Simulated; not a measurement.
**Run report: MoSe$_{2}$, single-point calculation**

MoSe$_{2}$ (R3m, 6 atoms in the cell), computed with DFT PBE+U+J, scalar-relativistic, plane waves, PAW, U = 7 eV, J = 0.9 eV on Mo atom 1 d; U = 7 eV, J = 0.9 eV on Mo atom 4 d.

The structure derives from an entry of the Crystallography Open Database. The run did not end well. It belongs to a series of runs on one base structure; here: total moment locked.

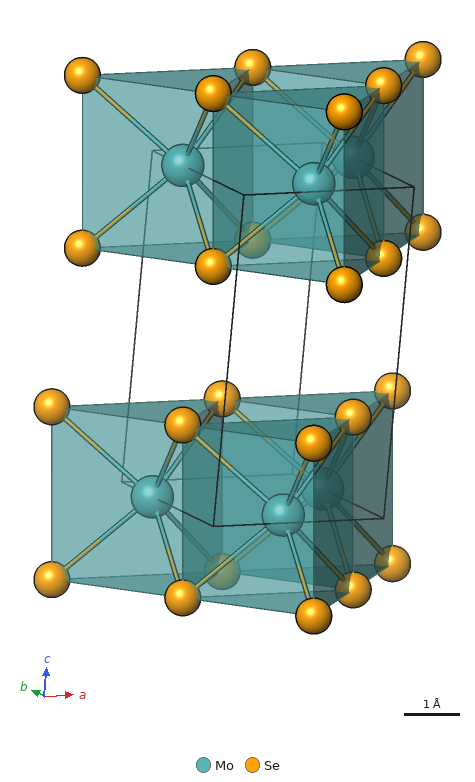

Fig. 1: The structure as given in the input (polyhedral view of the reduced cell, seen slightly off an axis; polyhedra are completed across the faces of the cell).

Input file
```yaml
crystal:
  lattice:
    - [1.64600053, 0.95031885, 6.46399837]
    - [-1.64600053, -0.95031885, 12.92799674]
    - [0.0, -3.8012754, 12.92799674]
  atoms:
    - { symbol: Mo, position: [0.6667, 0.6667, 0.0], spin: 1.5 }
    - { symbol: Se, position: [0.2503666667, 0.2503666667, 0.0] }
    - { symbol: Se, position: [0.4167, 0.4167, 0.0] }
    - { symbol: Mo, position: [0.6667, 0.6667, 0.5], spin: 1.5 }
    - { symbol: Se, position: [0.2503666667, 0.2503666667, 0.5] }
    - { symbol: Se, position: [0.4167, 0.4167, 0.5] }
basis:
  ecutwfc: 420
  ecutrho_ratio: 4
kpoints:
  mp_grid: { grid: [7, 7, 7] }
hamiltonian:
  xc: pbe
  hubbard:
    sites:
      - { site: 0, l: d, u: 7.0, j: 0.9, starting_ns: [{ spin: up, occupation_matrix: s0up }, { spin: down, occupation_matrix: s0down }] }
      - { site: 3, l: d, u: 7.0, j: 0.9, starting_ns: [{ spin: up, occupation_matrix: s3up }, { spin: down, occupation_matrix: s3down }] }
    occupation_matrices:
      s0up:
        matrix:
          - [0.96997, -2.0e-05, -1.0e-05, 0.00285, 0.00475]
          - [-2.0e-05, 0.68881, 0.43365, 0.00159, 0.00319]
          - [-1.0e-05, 0.43365, 0.30117, 0.00103, 0.00207]
          - [0.00285, 0.00159, 0.00103, 0.02001, 2.0e-05]
          - [0.00475, 0.00319, 0.00207, 2.0e-05, 0.02004]
      s0down:
        matrix:
          - [0.02, 0.0, 0.0, 0.0, 0.0]
          - [0.0, 0.02, 0.0, 0.0, 0.0]
          - [0.0, 0.0, 0.02, 0.0, 0.0]
          - [0.0, 0.0, 0.0, 0.02, 0.0]
          - [0.0, 0.0, 0.0, 0.0, 0.02]
      s3up:
        matrix:
          - [0.96997, -2.0e-05, -1.0e-05, 0.00285, 0.00475]
          - [-2.0e-05, 0.68881, 0.43365, 0.00159, 0.00319]
          - [-1.0e-05, 0.43365, 0.30117, 0.00103, 0.00207]
          - [0.00285, 0.00159, 0.00103, 0.02001, 2.0e-05]
          - [0.00475, 0.00319, 0.00207, 2.0e-05, 0.02004]
      s3down:
        matrix:
          - [0.02, 0.0, 0.0, 0.0, 0.0]
          - [0.0, 0.02, 0.0, 0.0, 0.0]
          - [0.0, 0.0, 0.02, 0.0, 0.0]
          - [0.0, 0.0, 0.0, 0.02, 0.0]
          - [0.0, 0.0, 0.0, 0.0, 0.02]
    ns_hold: { iters: 8 }
scf:
  occupations: { method: gaussian, width: 0.05 }
  lower_state_search: "off"
  max_iter: 150
output:
  forces: true
  stress: true
  eigenvalues: true
  populations: true
  hubbard: { sites: [{ site: 0, l: d }, { site: 3, l: d }] }
magnetization:
  spin_polarized: true
  initial_magnetization: 3.0
  spin_locking: { lock_magnetization: hard }
```

Command:
```bash
dft run input.yaml --threads 4 --pin off --max-ram 6144MiB --backend cpu --events-out ev --progress --plain --runs-dir out
```

What the program printed
```
Warning: crystal.symmetry: narrowed to the stabiliser of the occupation matrices — unitary ops 4 → 2; lowered by the specified shells (site 0, l: d), (site 3, l: d); largest admitted image defect 2.2e-16, smallest excluded 8.5e-2 — at a splitting's scale: the group the occupation matrices' own texture admits
Warning: output.stress: scf.convergence.dr2_threshold = 1e-7 eV (the SCF's general default) is looser than the 6e-10 eV advised for a printed stress (1e-10 eV for each atom of the cell: 6). What an SCF threshold leaves in a stress goes as its square root, and in the free energy as the threshold itself, and one threshold admits the most on a small cell: of the crystals measured, under no hybrid functional and no lock of the moments, on runs that ended without the residual-converged pass, on stresses that held no estimate of that error, the worst erred by over 100 MPa in a component at 1e-7 eV an atom and by under 5 at 1e-10. Set scf.convergence.dr2_threshold to 6e-10 eV or tighter. The threshold is an SCF's pass mark: one that does not reach it within its budget of iterations ends unconverged, or closes short of it on a stop that the run arms, and scf.convergence.dr2_threshold's page says what that costs each kind of run
basis.fft_grid_basis auto: the FFT boxes are laid along the combinations [[1, 0, 0], [0, 1, -1], [-2, 1, 0]] of the cell's own vectors, 6.738, 3.292 and 5.702 Å long. The dense box has 48×24×40 points. Along the cell's own vectors, as sized, it would have 48×90×96, 9.00 times as many. basis.fft_grid_basis: typed keeps the cell's own vectors: state it where this run's energies or levels are differenced outside the engine with another run's, or held beside a run that keeps those vectors.
Mo: projections on atomic orbitals take those of the free atom [Ar 3d10] 4s2 4p6 4d5 5s1, of charge +0.00 (hamiltonian.pseudopotentials.projection_atoms); the dataset's partial waves leave at most 6.0e-6 of an orbital's norm unspanned inside its sphere
Se: projections on atomic orbitals take those of the free atom [Ar] 3d10 4s2 4p4, of charge +0.00 (hamiltonian.pseudopotentials.projection_atoms); the dataset's partial waves leave at most 2.3e-6 of an orbital's norm unspanned inside its sphere
Engine: dft, x86_64-unknown-linux-gnu
Pseudopotentials: kind: paw
Pseudopotential: Mo, paw, valence charge 14, recommended cutoff 420 eV (normal), Mo.paw
Pseudopotential: Se, paw, valence charge 16, recommended cutoff 420 eV (normal), Se.paw
Functional definition: PBE
  parameter kappa = 0.804
  parameter beta = 0.06672455060314922
  exchange = pbe_x(kappa = kappa, mu = beta*pi^2/3)
  correlation = pbe_c(beta = beta)
Crystal: 6 atoms, lattice volume = 121.334 Å³
Basis set: ecut = 420 eV, 2371 PW (Γ), FFT grids on a1, a2−a3, −2a1+a2, exchange–correlation on 96×48×80 points (8 copies of the dense FFT grid, shifted against one another)
Bands: 57, of which v1, the nominal top of the filled ones, is band 46 counted from 1 (45 counted from 0)
Symmetry: 2 space group operations
k-points: 172 of 343 (time reversal used)
Non-local potential: Mo, projectors of the file, l = 0: 3, l = 1: 2, l = 2: 2, l = 3: 1
Non-local potential: Se, projectors of the file, l = 0: 2, l = 1: 2, l = 2: 3, l = 3: 1
PAW form: soft (Blöchl's): semilocal exchange-correlation on the pseudo side does not see the compensation charge
PAW one-centre angular grid: Mo, 590 points (default); XC on 64 Gauss nodes
PAW one-centre angular grid: Se, 590 points (default); XC on 64 Gauss nodes
Initial density: superposition of atomic densities (chi_scale 0.1, normalization cell)
Starting moments: Σ|m| = 3 μB on 2 of 6 sites
Initial wavefunctions: pseudopotential atomic-orbital guess
Functional: x = pbe(κ = 0.804, μ = 0.2195149727645171), c = pbe(β = 0.06672455060314922)
SCF iter   1: F=—  HF=-31772.658027 eV  |F-HF|=—  |Δ(HF+E_count)|=         —  Δρ=6.30e-2 (↑6.30e-2 ↓4.70e-2)  dr2=2.41e1  dr2_m=6.30e-1  M=3.000 μB ∫|m|=3.258 μB  β_m=0.30  ethr=3.10e-3  ⟨swp⟩=6.5  Hψ=70821  notcnv=0  defer=12
preconditioner: auto → Kerker (q_TF=auto, 2.605 Å⁻¹)  [metal: Δε(μ)=0.001 eV  Ē_g=9.960 eV  σ=0.050 eV  W_gap=0.01  n_scr=38 (ndim 8)  ℏωp=20.2 eV  f_vac=0.029  D(μ)=5.48/eV (n_scr^D=50)]
spin=Collinear: Kerker preconditioning applied to the charge; magnetization (m = ρ↑ − ρ↓) channel mixes plain (no charge-response kernel on spin).
SCF iter   2: F=—  HF=-31769.480951 eV  |F-HF|=—  |Δ(HF+E_count)|=    3.18e0  Δρ=3.55e-2 (↑3.55e-2 ↓3.25e-2)  dr2=7.70e0  dr2_m=2.95e-1  M=3.000 μB ∫|m|=3.591 μB  β_m=0.49  ethr=3.10e-3  ⟨swp⟩=2.9  Hψ=32575  notcnv=0  defer=1239
SCF iter   3: F=—  HF=-31768.370217 eV  |F-HF|=—  |Δ(HF+E_count)|=    1.11e0  Δρ=9.80e-3 (↑9.69e-3 ↓9.80e-3)  dr2=3.26e-1  dr2_m=4.30e-2  M=3.000 μB ∫|m|=4.161 μB  β_m=0.65  ethr=3.10e-3  ⟨swp⟩=3.0  Hψ=34530  notcnv=0  defer=1220
SCF iter   4: F=—  HF=-31768.408010 eV  |F-HF|=—  |Δ(HF+E_count)|=   3.78e-2  Δρ=4.78e-3 (↑3.35e-3 ↓4.78e-3)  dr2=5.51e-2  dr2_m=6.98e-3  M=3.000 μB ∫|m|=4.258 μB  β_m=0.69  ethr=3.54e-4  ⟨swp⟩=2.3  Hψ=29790  notcnv=0  defer=1283
SCF iter   5: F=—  HF=-31768.408830 eV  |F-HF|=—  |Δ(HF+E_count)|=   8.19e-4  Δρ=1.30e-3 (↑7.72e-4 ↓1.30e-3)  dr2=7.31e-3  dr2_m=2.98e-4  M=3.000 μB ∫|m|=4.380 μB  β_m=0.84  ethr=5.99e-5  ⟨swp⟩=2.9  Hψ=36231  notcnv=0  defer=1279
SCF iter   6: F=—  HF=-31768.409572 eV  |F-HF|=—  |Δ(HF+E_count)|=   7.42e-4  Δρ=9.36e-4 (↑9.36e-4 ↓6.67e-4)  dr2=9.20e-3  dr2_m=4.58e-5  M=3.000 μB ∫|m|=4.439 μB  β_m=0.85  ethr=7.95e-6  ⟨swp⟩=2.0  Hψ=32791  notcnv=0  defer=1275
SCF iter   7: F=—  HF=-31768.408580 eV  |F-HF|=—  |Δ(HF+E_count)|=   9.92e-4  Δρ=2.03e-4 (↑1.82e-4 ↓2.03e-4)  dr2=8.39e-4  dr2_m=1.85e-6  M=3.000 μB ∫|m|=4.432 μB  β_m=0.92  ethr=7.95e-6  ⟨swp⟩=1.9  Hψ=20521  notcnv=0  defer=1269
SCF iter   8: F=—  HF=-31768.408579 eV  |F-HF|=—  |Δ(HF+E_count)|=   6.77e-7  Δρ=8.25e-5 (↑6.19e-5 ↓8.25e-5)  dr2=7.47e-5  dr2_m=7.87e-7  M=3.000 μB ∫|m|=4.430 μB  β_m=0.93  ethr=9.12e-7  ⟨swp⟩=2.0  Hψ=22357  notcnv=0  defer=1267
SCF iter   9: F=—  HF=-31768.408578 eV  |F-HF|=—  |Δ(HF+E_count)|=   1.23e-6  Δρ=2.42e-5 (↑2.14e-5 ↓2.42e-5)  dr2=4.52e-6  dr2_m=6.09e-8  M=3.000 μB ∫|m|=4.428 μB  β_m=0.93  ethr=8.11e-8  ⟨swp⟩=2.0  Hψ=33195  notcnv=0  defer=1267
Mixer restart at iter 9: flushing history
SCF iter  10: F=—  HF=-31768.413414 eV  |F-HF|=—  |Δ(HF+E_count)|=         —  Δρ=3.04e-5 (↑2.30e-5 ↓3.04e-5)  dr2=9.80e-6  dr2_m=1.03e-7  M=3.000 μB ∫|m|=4.428 μB  β_m=0.93  ethr=4.91e-9  ⟨swp⟩=2.4  Hψ=27467  notcnv=0  defer=1267
SCF iter  11: F=—  HF=-31776.875762 eV  |F-HF|=—  |Δ(HF+E_count)|=    8.46e0  Δρ=2.94e-2 (↑2.94e-2 ↓2.08e-2)  dr2=7.87e0  dr2_m=6.87e-2  M=3.000 μB ∫|m|=4.687 μB  β_m=0.06  ethr=4.91e-9  ⟨swp⟩=6.4  Hψ=75426  notcnv=0  defer=1221
SCF iter  12: F=—  HF=-31776.832222 eV  |F-HF|=—  |Δ(HF+E_count)|=   4.35e-2  Δρ=2.76e-2 (↑2.76e-2 ↓1.93e-2)  dr2=6.93e0  dr2_m=6.56e-2  M=3.000 μB ∫|m|=4.696 μB  β_m=0.06  ethr=4.91e-9  ⟨swp⟩=4.3  Hψ=64947  notcnv=0  defer=963
SCF iter  13: F=—  HF=-31776.638758 eV  |F-HF|=—  |Δ(HF+E_count)|=   1.93e-1  Δρ=2.43e-2 (↑2.43e-2 ↓1.65e-2)  dr2=5.28e0  dr2_m=5.67e-2  M=3.000 μB ∫|m|=4.727 μB  β_m=0.11  ethr=4.91e-9  ⟨swp⟩=5.0  Hψ=63515  notcnv=0  defer=963
SCF iter  14: F=—  HF=-31776.121557 eV  |F-HF|=—  |Δ(HF+E_count)|=   5.17e-1  Δρ=1.16e-2 (↑1.16e-2 ↓6.53e-3)  dr2=1.05e0  dr2_m=2.71e-2  M=3.000 μB ∫|m|=4.791 μB  β_m=0.22  ethr=4.91e-9  ⟨swp⟩=6.4  Hψ=86972  notcnv=0  defer=963
SCF iter  15: F=—  HF=-31776.556837 eV  |F-HF|=—  |Δ(HF+E_count)|=   4.35e-1  Δρ=7.23e-3 (↑7.23e-3 ↓3.73e-3)  dr2=1.53e-1  dr2_m=2.05e-2  M=3.000 μB ∫|m|=4.722 μB  β_m=0.60  ethr=4.91e-9  ⟨swp⟩=6.4  Hψ=96025  notcnv=0  defer=1039
SCF iter  16: F=—  HF=-31776.855363 eV  |F-HF|=—  |Δ(HF+E_count)|=   2.99e-1  Δρ=5.00e-3 (↑5.00e-3 ↓3.13e-3)  dr2=5.46e-2  dr2_m=1.23e-2  M=3.000 μB ∫|m|=4.762 μB  β_m=0.80  ethr=4.91e-9  ⟨swp⟩=5.3  Hψ=69327  notcnv=0  defer=1039
SCF iter  17: F=—  HF=-31776.990971 eV  |F-HF|=—  |Δ(HF+E_count)|=   1.36e-1  Δρ=1.53e-3 (↑1.53e-3 ↓1.23e-3)  dr2=5.87e-3  dr2_m=1.41e-3  M=3.000 μB ∫|m|=4.766 μB  β_m=0.90  ethr=4.91e-9  ⟨swp⟩=5.0  Hψ=76406  notcnv=0  defer=1022
SCF iter  18: F=—  HF=-31777.004939 eV  |F-HF|=—  |Δ(HF+E_count)|=   1.40e-2  Δρ=7.42e-4 (↑5.72e-4 ↓7.42e-4)  dr2=7.05e-4  dr2_m=3.40e-4  M=3.000 μB ∫|m|=4.755 μB  β_m=0.95  ethr=4.91e-9  ⟨swp⟩=4.9  Hψ=61253  notcnv=0  defer=1076
SCF iter  19: F=—  HF=-31777.008515 eV  |F-HF|=—  |Δ(HF+E_count)|=   3.58e-3  Δρ=5.87e-4 (↑4.38e-4 ↓5.87e-4)  dr2=3.07e-4  dr2_m=2.36e-4  M=3.000 μB ∫|m|=4.718 μB  β_m=0.97  ethr=4.91e-9  ⟨swp⟩=3.9  Hψ=53759  notcnv=0  defer=1075
SCF iter  20: F=—  HF=-31777.012884 eV  |F-HF|=—  |Δ(HF+E_count)|=   4.37e-3  Δρ=6.47e-4 (↑4.17e-4 ↓6.47e-4)  dr2=2.09e-4  dr2_m=2.74e-4  M=3.000 μB ∫|m|=4.693 μB  β_m=0.99  ethr=4.91e-9  ⟨swp⟩=3.8  Hψ=51804  notcnv=0  defer=1076
SCF iter  21: F=—  HF=-31777.017512 eV  |F-HF|=—  |Δ(HF+E_count)|=   4.63e-3  Δρ=6.43e-4 (↑5.25e-4 ↓6.43e-4)  dr2=1.88e-4  dr2_m=3.30e-4  M=3.000 μB ∫|m|=4.678 μB  β_m=0.99  ethr=4.91e-9  ⟨swp⟩=3.7  Hψ=48193  notcnv=0  defer=1082
SCF iter  22: F=—  HF=-31777.017737 eV  |F-HF|=—  |Δ(HF+E_count)|=   2.25e-4  Δρ=6.59e-4 (↑5.28e-4 ↓6.59e-4)  dr2=2.15e-4  dr2_m=3.42e-4  M=3.000 μB ∫|m|=4.682 μB  β_m=1.00  ethr=4.91e-9  ⟨swp⟩=3.0  Hψ=47418  notcnv=0  defer=1090
SCF iter  23: F=—  HF=-31777.015276 eV  |F-HF|=—  |Δ(HF+E_count)|=   2.46e-3  Δρ=6.63e-4 (↑4.71e-4 ↓6.63e-4)  dr2=2.21e-4  dr2_m=3.11e-4  M=3.000 μB ∫|m|=4.688 μB  β_m=1.00  ethr=4.91e-9  ⟨swp⟩=3.1  Hψ=42483  notcnv=0  defer=1090
SCF iter  24: F=—  HF=-31777.015068 eV  |F-HF|=—  |Δ(HF+E_count)|=   2.09e-4  Δρ=6.47e-4 (↑4.75e-4 ↓6.47e-4)  dr2=2.12e-4  dr2_m=3.02e-4  M=3.000 μB ∫|m|=4.689 μB  β_m=1.00  ethr=4.91e-9  ⟨swp⟩=2.6  Hψ=35427  notcnv=0  defer=1090
SCF iter  25: F=—  HF=-31777.015187 eV  |F-HF|=—  |Δ(HF+E_count)|=   1.20e-4  Δρ=6.27e-4 (↑4.60e-4 ↓6.27e-4)  dr2=2.00e-4  dr2_m=2.83e-4  M=3.000 μB ∫|m|=4.690 μB  β_m=0.19  ethr=4.91e-9  ⟨swp⟩=3.0  Hψ=38458  notcnv=0  defer=1090
SCF iter  26: F=—  HF=-31777.015492 eV  |F-HF|=—  |Δ(HF+E_count)|=   3.04e-4  Δρ=6.25e-4 (↑4.58e-4 ↓6.25e-4)  dr2=2.43e-4  dr2_m=2.76e-4  M=3.000 μB ∫|m|=4.697 μB  β_m=0.33  ethr=4.91e-9  ⟨swp⟩=3.0  Hψ=49191  notcnv=0  defer=1090
SCF iter  27: F=—  HF=-31777.014907 eV  |F-HF|=—  |Δ(HF+E_count)|=   5.85e-4  Δρ=6.18e-4 (↑4.67e-4 ↓6.18e-4)  dr2=2.19e-4  dr2_m=2.73e-4  M=3.000 μB ∫|m|=4.684 μB  β_m=1.00  ethr=4.91e-9  ⟨swp⟩=3.2  Hψ=43076  notcnv=0  defer=1086
SCF iter  28: F=—  HF=-31777.012017 eV  |F-HF|=—  |Δ(HF+E_count)|=   2.89e-3  Δρ=5.90e-4 (↑3.19e-4 ↓5.90e-4)  dr2=1.59e-4  dr2_m=1.99e-4  M=3.000 μB ∫|m|=4.682 μB  β_m=0.33  ethr=4.91e-9  ⟨swp⟩=3.8  Hψ=49347  notcnv=0  defer=1078
SCF iter  29: F=—  HF=-31777.015600 eV  |F-HF|=—  |Δ(HF+E_count)|=   3.58e-3  Δρ=5.95e-4 (↑3.86e-4 ↓5.95e-4)  dr2=1.79e-4  dr2_m=2.25e-4  M=3.000 μB ∫|m|=4.665 μB  β_m=1.00  ethr=4.91e-9  ⟨swp⟩=3.5  Hψ=45739  notcnv=0  defer=1078
SCF iter  30: F=—  HF=-31777.015289 eV  |F-HF|=—  |Δ(HF+E_count)|=   3.11e-4  Δρ=6.19e-4 (↑4.16e-4 ↓6.19e-4)  dr2=2.01e-4  dr2_m=2.54e-4  M=3.000 μB ∫|m|=4.669 μB  β_m=0.38  ethr=4.91e-9  ⟨swp⟩=3.3  Hψ=50041  notcnv=0  defer=1078
SCF iter  31: F=—  HF=-31777.016370 eV  |F-HF|=—  |Δ(HF+E_count)|=   1.08e-3  Δρ=5.45e-4 (↑4.12e-4 ↓5.45e-4)  dr2=1.37e-4  dr2_m=2.18e-4  M=3.000 μB ∫|m|=4.680 μB  β_m=0.56  ethr=4.91e-9  ⟨swp⟩=3.9  Hψ=52357  notcnv=0  defer=1086
SCF iter  32: F=—  HF=-31777.019544 eV  |F-HF|=—  |Δ(HF+E_count)|=   3.17e-3  Δρ=5.15e-4 (↑5.15e-4 ↓2.30e-4)  dr2=1.21e-4  dr2_m=1.15e-4  M=3.000 μB ∫|m|=4.664 μB  β_m=0.34  ethr=4.91e-9  ⟨swp⟩=4.1  Hψ=55343  notcnv=0  defer=1095
Error: SIGTERM received: cancelled by the caller after 32 completed SCF iterations
```

What the run reported

- outcome: stopped at the time limit
- space group (tolerance 0.01 Å): R3m (160)
- hardware: 4 threads of Intel Xeon (Sapphire Rapids), 64 GiB of memory available, shared host
- wall time: 2.5 min (CPU time 9.4 min)
- peak memory: 1.9 GiB

The run was cut off by its time limit, so the output is incomplete. Warnings of the run: the SCF threshold is looser than advised for the printed stress; the occupation matrices lower the symmetry.
